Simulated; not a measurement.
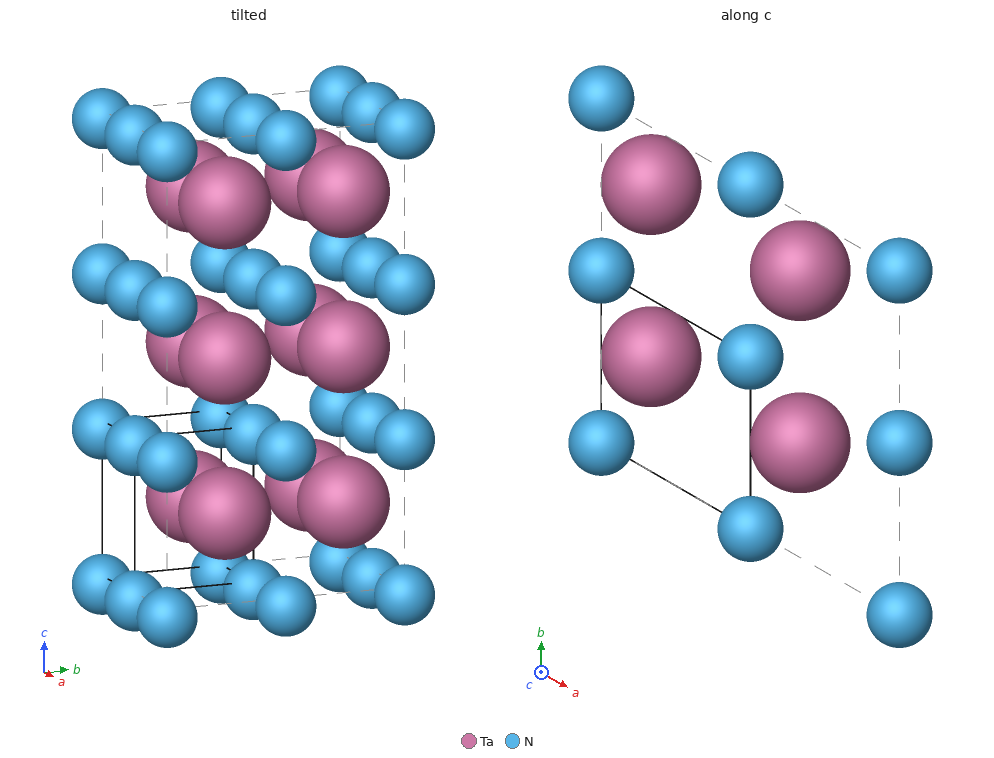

Crystal structure, spheres-only style, seen slightly off an axis and along the c axis. 2×2×3 cells are drawn; the solid outline is the conventional unit cell. Cell: a = 2.938 Å, b = 2.938 Å, c = 2.883 Å, α = 90.00°, β = 90.00°, γ = 120.00°.

- The structure is one of TaN.
- The structure has P3m1 (No. 156) symmetry and a primitive hexagonal lattice.
- Content of the cell: 1 Ta, 1 N (Z = 1).
- Ta bonds to eight Ta and six N (about 2.9 Å to Ta, 2.1 to 2.3 Å to N). Each N has six Ta in a distorted trigonal prismatic arrangement at about 2.1 to 2.3 Å.

The structure was taken from a structure as deposited in the Crystallography Open Database. The cell was then strained or its atoms displaced on purpose. An electronic-structure calculation with the program was run on it.

At this level of theory the run's own cell isn't at rest (force components up to 2.2 eV/Å), so its distances can differ from those at equilibrium, the more so the softer the solid.

Timing: the PBEsol single point behind this (2 atoms in its input) took 9.7 s (wall time) on one thread of Arm Neoverse V2, with a peak memory of 0.44 GiB. The host was shared with other jobs. The program was a development build.
